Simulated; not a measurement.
**A series of single points on AlN**

System: AlN (Imm2, 2 atoms in the cell).
Method: DFT r2SCAN, scalar-relativistic, plane waves, PAW, no spin polarisation.

The 6 runs differ only in the geometry, by a strain of the cell at fixed fractional positions. Against run 4, the strain is εxx = −0.05 η, εxz = η and εzz = −0.05 η. The structure derives from a Materials Project entry.

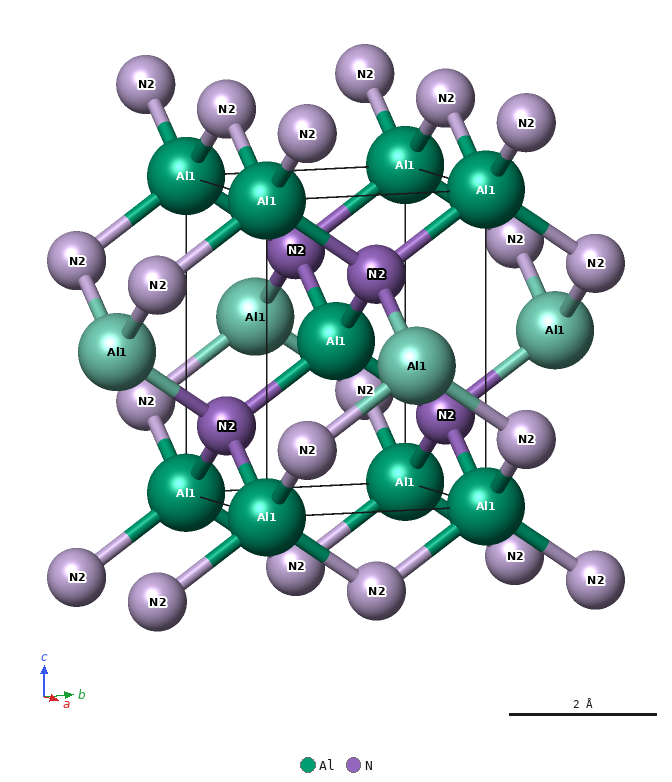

Figure 1. The structure of run 4 (ball-and-stick view of the cell 2 times as large as that of the calculation, set on its symmetry axes, seen at an oblique angle; neighbours outside the cell are drawn fainter; atoms are numbered from 1 in the order of the input).

### Input of run 4
```yaml
crystal:
  lattice:
    - [0.1023200983, 2.1839935596, 2.1839935596]
    - [2.2863136579, 0.0, 2.2863136579]
    - [2.1839935596, 2.1839935596, 0.1023200983]
  atoms:
    - { symbol: Al, position: [0.0, 0.0, 0.0] }
    - { symbol: "N", position: [0.75, 0.75, 0.75] }
basis:
  ecutwfc: 500
kpoints:
  mp_grid: { grid: [10, 10, 10] }
hamiltonian:
  xc: r2scan
scf:
  occupations: { method: gaussian, width: 0.05 }
output:
  forces: true
  stress: true
  eigenvalues: true
```

Command:
```bash
dft run input.yaml --threads 1 --pin off --max-ram 2560MiB --backend cpu --events-out ev --progress --plain --runs-dir out
```

Run 5 differs from it as follows:
```diff
-    - [0.1023200983, 2.1839935596, 2.1839935596]
-    - [2.2863136579, 0.0, 2.2863136579]
-    - [2.1839935596, 2.1839935596, 0.1023200983]
+    - [0.1228496377, 2.1839935596, 2.1839935596]
+    - [2.3068431973, 0.0, 2.3068431973]
+    - [2.1839935596, 2.1839935596, 0.1228496377]
```

### Results, with one run withheld

| run | strain parameter η (%) | free energy per atom, from the lowest run given (meV) | pressure (GPa) | gap on the mesh (eV) |
| --- | --- | --- | --- | --- |
| 1 | −12.2118 | 151.68 | 6.25 | 3.03 |
| 2 | −8.4536 | 19.03 | 1.74 | 3.60 |
| 3 | −1.8791 | 0.00 | 1.09 | 3.71 |
| 4 | 0.0000 | 43.51 | 2.57 | 3.48 |
| 5 | 0.9421 | ? | ? | ? |
| 6 | 1.8791 | 109.67 | 4.82 | 3.19 |

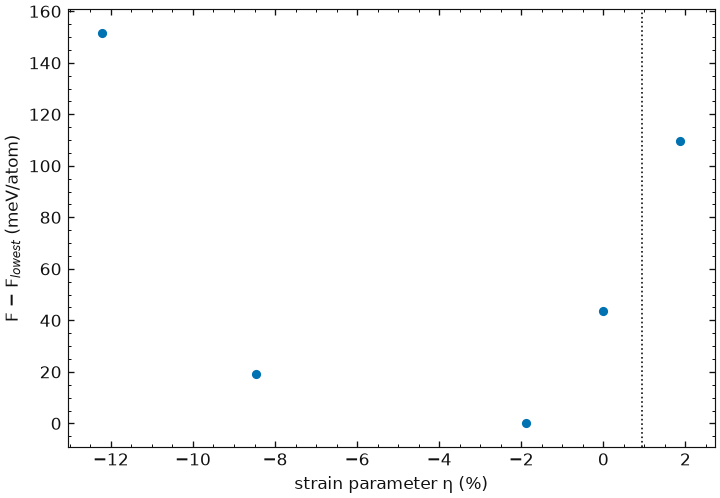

Figure 2. Free energy per atom of the runs given; the dotted line marks run 5.

Estimate the energy of run 5 from the others.

A cubic polynomial in the coordinate, fitted to the 5 runs given, misses them by at most 0.25 meV per atom. With x = η + 4.1331, it reads F = −23.961 + 3.5305 x + 3.1161 x² − 0.0014698 x³ (meV per atom). At run 5 it gives 74.03 meV per atom, and the run itself gives 73.79. The fit has its minimum at η = −4.6994 %. The gap on the mesh lies between 3.03 eV (run 1) and 3.71 eV (run 3); run 5 has 3.34 eV. These are gaps of this functional on this mesh, which can miss the band edges; they aren't the measured gap.

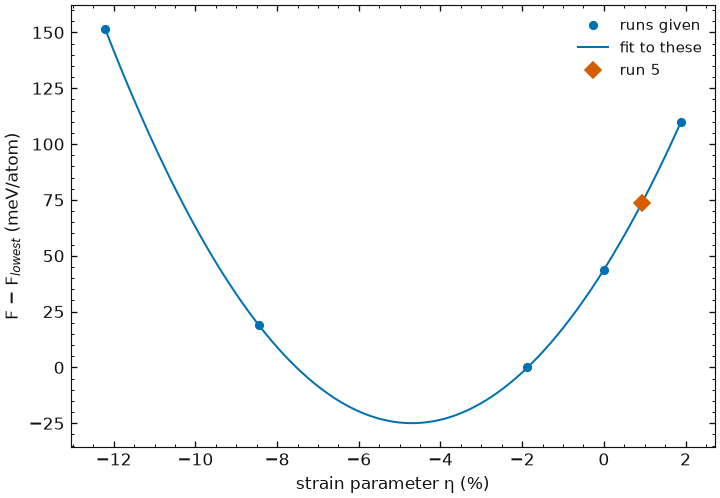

Figure 3. The fit and the withheld run.

### Output, shortened to warnings, some set-up lines, iterations and results (run 5)
```
Basis set: ecut = 500 eV, 535 PW (Γ), exchange–correlation on 96×96×96 points (64 copies of the dense FFT grid, shifted against one another)
Symmetry: 4 space group operations
k-points: 171 of 1000 (time reversal used)
Initial density: superposition of atomic densities (neutral atoms: chi_scale 0, normalization atom), corrected by the library's trained network
[...]
SCF iter   1: F=—  HF=-928.170658 eV  |F-HF|=—  |Δ(HF+E_count)|=         —  Δρ=7.18e-3  dr2=1.19e-2  dr2_τ=1.62e-1  ethr=1.77e-3  ⟨swp⟩=4.9  Hψ=10153  notcnv=0
SCF iter   2: F=—  HF=-928.241298 eV  |F-HF|=—  |Δ(HF+E_count)|=   7.06e-2  Δρ=4.68e-3  dr2=1.96e-3  dr2_τ=2.24e-4  ethr=1.49e-4  ⟨swp⟩=2.1  Hψ=4121  notcnv=0
SCF iter   3: F=—  HF=-928.241132 eV  |F-HF|=—  |Δ(HF+E_count)|=   1.66e-4  Δρ=1.17e-3  dr2=1.81e-4  dr2_τ=3.84e-5  ethr=2.45e-5  ⟨swp⟩=1.0  Hψ=1371  notcnv=0
SCF iter   4: F=—  HF=-928.241107 eV  |F-HF|=—  |Δ(HF+E_count)|=   2.51e-5  Δρ=2.22e-4  dr2=1.13e-5  dr2_τ=6.67e-7  ethr=2.26e-6  ⟨swp⟩=2.1  Hψ=2046  notcnv=0
SCF iter   5: F=—  HF=-928.241104 eV  |F-HF|=—  |Δ(HF+E_count)|=   2.88e-6  Δρ=3.97e-5  dr2=3.29e-7  dr2_τ=3.08e-8  ethr=1.41e-7  ⟨swp⟩=2.6  Hψ=1954  notcnv=0
SCF iter   6: F=-928.241104 eV  HF=-928.241104 eV  |F-HF|=9.66e-9  |Δ(HF+E_count)|=   6.80e-8  Δρ=1.18e-5  dr2=3.11e-8  dr2_τ=6.72e-10  ethr=1.25e-9  ⟨swp⟩=5.0  Hψ=6887  …
SCF 1 converged in 6 iterations: F = -928.241104 eV  dr2 = 3.11e-8
SCF converged after 6 iterations
Free energy (F): -928.241104 eV
Harris-Foulkes:  -928.241104 eV  (|F-HF|=9.66e-9)
Internal energy: -928.241104 eV  (E = F + TS)
E sigma→0 (E₀):  -928.241104 eV
Fermi energy:    8.761197 eV
--- Per-component energies (eV) ---
  E_band       = 11.811708
  E_kinetic    = 160.935756
  E_local      = -224.583114  (includes V_loc(G=0)·N_el)
  E_nonlocal   = 54.529065
  E_hartree    = 78.702260
  E_xc         = -98.923519
  E_vxc        = -119.243145  (∫ρ·V_xc dr)
  E_paw        = -602.569481  (= ΣΔE_a)
  E_vpaw       = -23.629394  (= ΣTr[D̂ρ^β])
  E_aug_tail   = 0.000019  (compensation charges beyond the density's cutoff)
  E_vtau       = 6.400724  (kinetic-family band-sum trace: ∫τ·v_τ [+ j·A + Jᵃ·Aᵃ] dr)
  E_ewald      = -296.242419
  E_core_change = -0.089673  (= ΣΔE_core)
  E_smearing   = -0.000000  (= −TS)
  E_closure    = 0.000000  (closes the sum)
  Σ components = -928.241104   (vs F -928.241104, Δ=0.00e0)
--- Forces (eV/Å), atoms counted from 1 ---
  atom   1  Al     0.00000000    -1.01323253     0.00000000
  atom   2  N     -0.00000000     1.01331957    -0.00000000
  max |Σ_I F_I| component: 8.70e-5 eV/Å
--- Stress (GPa, compression-positive) ---
        4.283507      -0.000000     -26.887745
       -0.000000       2.245454      -0.000000
      -26.887745      -0.000000       4.283507
  P = ⅓ Tr σ = 3.6042 GPa (36.042 kbar)
```

Run times: 6 timed runs behind this (r2SCAN single point; inputs of 2 atoms) took 12 to 14 s of wall time each (median 13 s), on one thread of Intel Xeon at 2.5 GHz (Skylake/Cascade Lake). The hosts were shared with other jobs. The program was a development build.
